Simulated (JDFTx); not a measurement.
**Run report: KBr, single-point calculation at one volume of an equation of state**

System: KBr (2 atoms in the cell).
Method: Kohn-Sham DFT of a periodic cell, r2SCAN, SG15-PBE-1.2, no spin polarisation (JDFTx 1.7.0 (patched build)).

The structure derives from an entry of the Crystallography Open Database. It belongs to a series of runs on one base structure; here: volume scaled by 1.02.

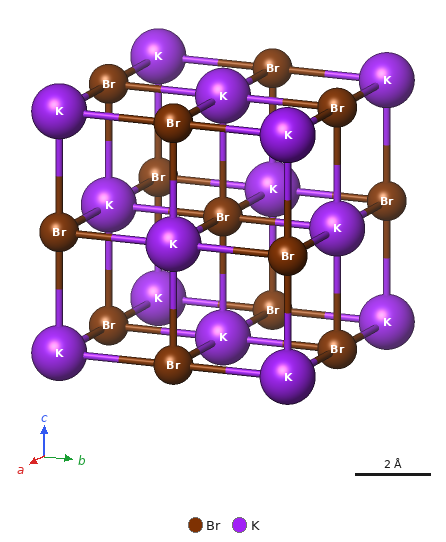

**Figure 1.** The structure (ball-and-stick view of the cell 4 times as large as that of the calculation, set on its symmetry axes, seen slightly off an axis).

## Summary

```tsv
quantity	value
outcome	converged
space group (tolerance 0.01 Å)	Fm-3m (225)
electrons treated	16
free energy	−1145.1347 eV
gap on the k-point mesh	4.91 eV
pressure	−0.22 GPa
largest force (length of the vector)	under 0.001 eV/Å
hardware	2 threads of Arm Neoverse V2, 24 GiB of memory available, shared host
wall time	3.2 min (CPU time 6.2 min)
peak memory	0.25 GiB
```

## Notes

Points of doubt noted for this run: metagga forces on grid.

## The input
```
include KBr.lattice
coords-type Lattice
include KBr.ionpos

ion-species pseudo/Br.upf
ion-species pseudo/K.upf
elec-cutoff 40 320
elec-ex-corr mgga-x-r2scan mgga-c-r2scan
kpoint-folding 6 6 6
elec-smearing Fermi 0.0018374661
elec-n-bands 14
electronic-SCF nIterations 100 energyDiffThreshold 1e-09
electronic-minimize nIterations 30 energyDiffThreshold 1e-7
forces-output-coords Cartesian

dump-name run.$VAR
dump End Ecomponents EigStats BandEigs Kpoints Forces Stress ElecDensity KEdensity
```

## File KBr.lattice
```
lattice \
    0.0000000000     6.2773960652     6.2773960652 \
    6.2773960652     0.0000000000     6.2773960652 \
    6.2773960652     6.2773960652     0.0000000000
```

## File KBr.ionpos
```
ion Br     0.5000000000     0.5000000000     0.5000000000 1
ion K      0.0000000000     0.0000000000     0.0000000000 1
```

Command:
```bash
jdftx -c 2 -i KBr.in -o KBr.out
```

## What the program printed
```
*************** JDFTx 1.7.0 (patched build) ***************

Input parsed successfully to the following command list (including defaults):
[... the input with its defaults ...]

---------- Setting up symmetries ----------

Found 48 point-group symmetries of the bravais lattice
Found 48 space-group symmetries with basis
Applied RMS atom displacement 0 bohrs to make symmetries exact.

---------- Initializing the Grid ----------
R =
[            0       6.2774       6.2774  ]
[       6.2774            0       6.2774  ]
[       6.2774       6.2774            0  ]
unit cell volume = 494.73
G =
[  -0.500461   0.500461   0.500461  ]
[   0.500461  -0.500461   0.500461  ]
[   0.500461   0.500461  -0.500461  ]
Minimum fftbox size, Smin = [  72  72  72  ]
Chosen fftbox size, S = [  72  72  72  ]

---------- Initializing tighter grid for wavefunction operations ----------
R =
[            0       6.2774       6.2774  ]
[       6.2774            0       6.2774  ]
[       6.2774       6.2774            0  ]
unit cell volume = 494.73
G =
[  -0.500461   0.500461   0.500461  ]
[   0.500461  -0.500461   0.500461  ]
[   0.500461   0.500461  -0.500461  ]
Minimum fftbox size, Smin = [  52  52  52  ]
Chosen fftbox size, S = [  54  54  54  ]

---------- Exchange Correlation functional ----------
Initialized LibXC exchange functional 'Re-regularized SCAN exchange by Furness et al'
Initialized LibXC correlation functional 'Re-regularized SCAN correlation by Furness et al'

---------- Setting up pseudopotentials ----------
Width of ionic core gaussian charges (only for fluid interactions / plotting) set to 0

Reading pseudopotential file 'pseudo/Br.upf':
  'Br' pseudopotential, 'PBE' functional
  Generated using ONCVPSP code by D. R. Hamann
  7 valence electrons, 0 orbitals, 6 projectors, 602 radial grid points, with lMax = 2
  Core radius for overlap checks: 2.33 bohrs.

Reading pseudopotential file 'pseudo/K.upf':
  'K' pseudopotential, 'PBE' functional
  Generated using ONCVPSP code by D. R. Hamann
  9 valence electrons, 0 orbitals, 6 projectors, 602 radial grid points, with lMax = 2
  Core radius for overlap checks: 2.06 bohrs.

Initialized 2 species with 2 total atoms.

Folded 1 k-points by 6x6x6 to 216 k-points.

---------- Setting up k-points, bands, fillings ----------
Reduced to 16 k-points under symmetry.
Computing the number of bands and number of electrons
Calculating initial fillings.
nElectrons:  16.000000   nBands: 14   nStates: 16

----- Setting up reduced wavefunction bases (one per k-point) -----
average nbasis = 5979.125 , ideal nbasis = 5977.954

---------- Setting up ewald sum ----------
Optimum gaussian width for ewald sums = 2.851085 bohr.
Real space sum over 1331 unit cells with max indices [  5  5  5  ]
Reciprocal space sum over 2197 terms with max indices [  6  6  6  ]

---------- Allocating electronic variables ----------
Initializing wave functions:  (No orbitals for LCAO)  bandwidth-limited random numbers

Setting the auxilliary hamiltonian equal to the subspace hamiltonian.

-------- Electronic minimization -----------
Will mix electronic and kinetic density at each iteration.
	FillingsUpdate:  mu: +0.497221441  nElectrons: 16.000000
	FillingsUpdate:  mu: -0.323024049  nElectrons: 16.000000
SCF: Cycle:  0   F: -40.504582319757411   dF: -1.635e+01   |Residual|: 2.479e+00   |deigs|: 1.116e+00
	FillingsUpdate:  mu: -0.311563029  nElectrons: 16.000000
SCF: Cycle:  1   F: -31.068105139930069   dF: +9.436e+00   |Residual|: 4.959e+00   |deigs|: 1.820e-01
	FillingsUpdate:  mu: -0.782441735  nElectrons: 16.000000
SCF: Cycle:  2   F: -17.093716974650071   dF: +1.397e+01   |Residual|: 9.303e+00   |deigs|: 3.777e-01
	FillingsUpdate:  mu: -0.000000000  nElectrons: 16.000000
SCF: Cycle:  3   F: -41.288538302682042   dF: -2.419e+01   |Residual|: 2.239e+00   |deigs|: 7.580e-01
	FillingsUpdate:  mu: +0.100000000  nElectrons: 16.000000
SCF: Cycle:  4   F: -41.576020821343114   dF: -2.875e-01   |Residual|: 1.068e+00   |deigs|: 5.374e-01
	FillingsUpdate:  mu: -0.000000000  nElectrons: 16.000000
SCF: Cycle:  5   F: -41.795768036526098   dF: -2.197e-01   |Residual|: 7.421e-01   |deigs|: 7.873e-02
	FillingsUpdate:  mu: -0.000000000  nElectrons: 16.000000
SCF: Cycle:  6   F: -41.975043658531021   dF: -1.793e-01   |Residual|: 5.211e-01   |deigs|: 5.584e-02
	FillingsUpdate:  mu: -0.000000000  nElectrons: 16.000000
SCF: Cycle:  7   F: -42.041535023275806   dF: -6.649e-02   |Residual|: 3.280e-01   |deigs|: 6.222e-02
	FillingsUpdate:  mu: +0.100000000  nElectrons: 16.000000
SCF: Cycle:  8   F: -42.070861680618947   dF: -2.933e-02   |Residual|: 1.908e-01   |deigs|: 2.343e-02
	FillingsUpdate:  mu: +0.100000000  nElectrons: 16.000000
SCF: Cycle:  9   F: -42.080084288179037   dF: -9.223e-03   |Residual|: 1.492e-01   |deigs|: 1.246e-02
	FillingsUpdate:  mu: +0.100000000  nElectrons: 16.000000
SCF: Cycle: 10   F: -42.082683008558902   dF: -2.599e-03   |Residual|: 3.311e-02   |deigs|: 2.261e-02
	FillingsUpdate:  mu: +0.100000000  nElectrons: 16.000000
SCF: Cycle: 11   F: -42.082892747055411   dF: -2.097e-04   |Residual|: 1.535e-02   |deigs|: 7.002e-03
	FillingsUpdate:  mu: +0.100000000  nElectrons: 16.000000
SCF: Cycle: 12   F: -42.082918127393235   dF: -2.538e-05   |Residual|: 2.512e-03   |deigs|: 1.217e-03
	FillingsUpdate:  mu: +0.100000000  nElectrons: 16.000000
SCF: Cycle: 13   F: -42.082920396815958   dF: -2.269e-06   |Residual|: 7.903e-04   |deigs|: 2.869e-04
	FillingsUpdate:  mu: +0.100000000  nElectrons: 16.000000
SCF: Cycle: 14   F: -42.082921711484879   dF: -1.315e-06   |Residual|: 1.111e-03   |deigs|: 2.356e-04
	FillingsUpdate:  mu: +0.100000000  nElectrons: 16.000000
SCF: Cycle: 15   F: -42.082922297997015   dF: -5.865e-07   |Residual|: 3.394e-04   |deigs|: 2.020e-04
	FillingsUpdate:  mu: +0.100000000  nElectrons: 16.000000
SCF: Cycle: 16   F: -42.082922713917327   dF: -4.159e-07   |Residual|: 6.164e-05   |deigs|: 1.863e-04
	FillingsUpdate:  mu: +0.100000000  nElectrons: 16.000000
SCF: Cycle: 17   F: -42.082922879752438   dF: -1.658e-07   |Residual|: 5.827e-05   |deigs|: 1.543e-04
	FillingsUpdate:  mu: +0.100000000  nElectrons: 16.000000
SCF: Cycle: 18   F: -42.082923015637562   dF: -1.359e-07   |Residual|: 2.391e-05   |deigs|: 3.100e-04
	FillingsUpdate:  mu: +0.100000000  nElectrons: 16.000000
SCF: Cycle: 19   F: -42.082923052215733   dF: -3.658e-08   |Residual|: 2.296e-05   |deigs|: 1.371e-04
	FillingsUpdate:  mu: +0.100000000  nElectrons: 16.000000
SCF: Cycle: 20   F: -42.082923086855331   dF: -3.464e-08   |Residual|: 2.928e-05   |deigs|: 1.929e-04
	FillingsUpdate:  mu: +0.100000000  nElectrons: 16.000000
SCF: Cycle: 21   F: -42.082923097736789   dF: -1.088e-08   |Residual|: 6.209e-05   |deigs|: 1.293e-04
	FillingsUpdate:  mu: +0.100000000  nElectrons: 16.000000
SCF: Cycle: 22   F: -42.082923108609485   dF: -1.087e-08   |Residual|: 1.791e-05   |deigs|: 2.852e-04
	FillingsUpdate:  mu: +0.100000000  nElectrons: 16.000000
SCF: Cycle: 23   F: -42.082923111788745   dF: -3.179e-09   |Residual|: 8.496e-06   |deigs|: 4.260e-04
	FillingsUpdate:  mu: +0.100000000  nElectrons: 16.000000
SCF: Cycle: 24   F: -42.082923114646789   dF: -2.858e-09   |Residual|: 8.681e-06   |deigs|: 5.582e-04
	FillingsUpdate:  mu: +0.100000000  nElectrons: 16.000000
SCF: Cycle: 25   F: -42.082923115761439   dF: -1.115e-09   |Residual|: 2.677e-06   |deigs|: 3.100e-04
	FillingsUpdate:  mu: +0.100000000  nElectrons: 16.000000
SCF: Cycle: 26   F: -42.082923116516625   dF: -7.552e-10   |Residual|: 1.766e-06   |deigs|: 1.793e-04
	FillingsUpdate:  mu: +0.100000000  nElectrons: 16.000000
SCF: Cycle: 27   F: -42.082923116835275   dF: -3.186e-10   |Residual|: 1.061e-06   |deigs|: 8.498e-05
SCF: Converged (|Delta E|<1.000000e-09 for 2 iters).

Setting wave functions to eigenvectors of Hamiltonian

# Stress tensor in Cartesian coordinates [Eh/a0^3]:
[  7.55717e-06            0            0  ]
[            0  7.55717e-06            0  ]
[            0            0  7.55717e-06  ]

# Ionic positions in lattice coordinates:
ion Br   0.500000000000000   0.500000000000000   0.500000000000000 1
ion K   0.000000000000000   0.000000000000000   0.000000000000000 1

# Forces in Cartesian coordinates:
force Br  -0.000000000000000   0.000000000000000  -0.000000000000000 1
force K  -0.000000000000000   0.000000000000000  -0.000000000000000 1

# Energy components:
   Eewald =      -29.2055179213153018
       EH =        9.9335387542645108
     Eloc =      -27.8570178018208381
      Enl =       -2.1493221986752169
      Exc =       -7.0342532679325736
       KE =       14.2296493186441477
-------------------------------------
     Etot =      -42.0829231168352749

IonicMinimize: Iter:   0  F: -42.082923116835275  |grad|_K:        nan
IonicMinimize: None of the convergence criteria satisfied after 0 iterations.

Dumping 'run.eigStats' ...
	eMin: -1.046567 at state 0 ( [ +0.000000 +0.000000 +0.000000 ] spin 0 )
	HOMO: +0.021226 at state 0 ( [ +0.000000 +0.000000 +0.000000 ] spin 0 )
	mu  : +0.100000
	LUMO: +0.201572 at state 0 ( [ +0.000000 +0.000000 +0.000000 ] spin 0 )
	eMax: +0.477024 at state 15 ( [ +0.166667 +0.500000 -0.333333 ] spin 0 )
	HOMO-LUMO gap: +0.180346
	Optical gap  : +0.180346 at state 0 ( [ +0.000000 +0.000000 +0.000000 ] spin 0 )
Done!
```
